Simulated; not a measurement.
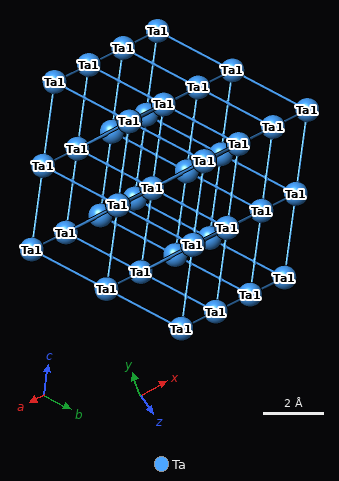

A scan of a crystal of Ta (Im-3m): the cell is strained equally along x and y and separately along z, with the atoms kept at their fractional coordinates. x, y and z are the Cartesian axes of the input. The picture shows the reference cell. The picture is a ball-and-stick view of the cell of the calculation, repeated 3 × 2 × 2 with one cell outlined, seen slightly off an axis.

Level of theory: DFT PBE, scalar-relativistic, plane waves, PAW. Settings: plane-wave cutoff 420 eV; k-point mesh 20 × 20 × 20; occupations gaussian; smearing width 0.15 eV; no spin polarisation. Energies (free energies at the smearing named) are counted from the cell as listed in its source, which wasn't relaxed.

Input file:
```yaml
crystal:
  lattice:
    - [-1.65128, 1.65128, 1.65128]
    - [1.65128, -1.65128, 1.65128]
    - [1.65128, 1.65128, -1.65128]
  atoms:
    - { symbol: Ta, position: [0.0, 0.0, 0.0] }
basis:
  ecutwfc: 420
kpoints:
  mp_grid: { grid: [20, 20, 20] }
hamiltonian:
  xc: pbe
scf:
  occupations: { method: gaussian, width: 0.15 }
output:
  forces: true
  stress: true
  eigenvalues: true
```

Command:
```bash
dft run input.yaml --threads 1 --pin off --max-ram 2560MiB --backend cpu --events-out ev --progress --plain --runs-dir out
```

Predict the energy profile on a grid with rows −0.030, −0.015, 0.000, 0.015, 0.030 and columns −0.030, −0.015, 0.000, 0.015, 0.030 (strain along x and y; strain along z).

Answer. Rows: strain along x and y; columns: strain along z; values in meV/atom.

|  | −0.030 | −0.015 | 0.000 | 0.015 | 0.030 |
| --- | --- | --- | --- | --- | --- |
| −0.030 | 133.5 | 97.6 | 70.4 | 51.1 | 39.0 |
| −0.015 | 66.6 | 40.3 | 22.5 | 12.3 | 9.1 |
| 0.000 | 26.1 | 9.1 | 0.0 | −1.7 | 3.2 |
| 0.015 | 9.3 | 1.2 | 0.5 | 6.7 | 19.1 |
| 0.030 | 13.3 | 14.0 | 21.4 | 35.1 | 54.7 |

In pairs of (strain along x and y; strain along z): the lowest computed point lies at (0.000, 0.015) (−1.7 meV/atom), the highest at (−0.030, −0.030) (133.5 meV/atom). The valley is tilted: raising the in-plane strain is made harder by raising the strain along z. Over the ranges scanned the energy rises more along the first axis, the in-plane strain. The pressure runs from −12.5 GPa at (0.030, 0.030) to 25.6 GPa at (−0.030, −0.030).

Time and hardware: 25 of the runs behind this (PBE single point) needed 1.7 to 6.2 s of wall time each (median 4 s), on one thread of Intel Xeon Platinum 8488C (Sapphire Rapids). The hosts were shared, so the times are rough. The program was a development build.
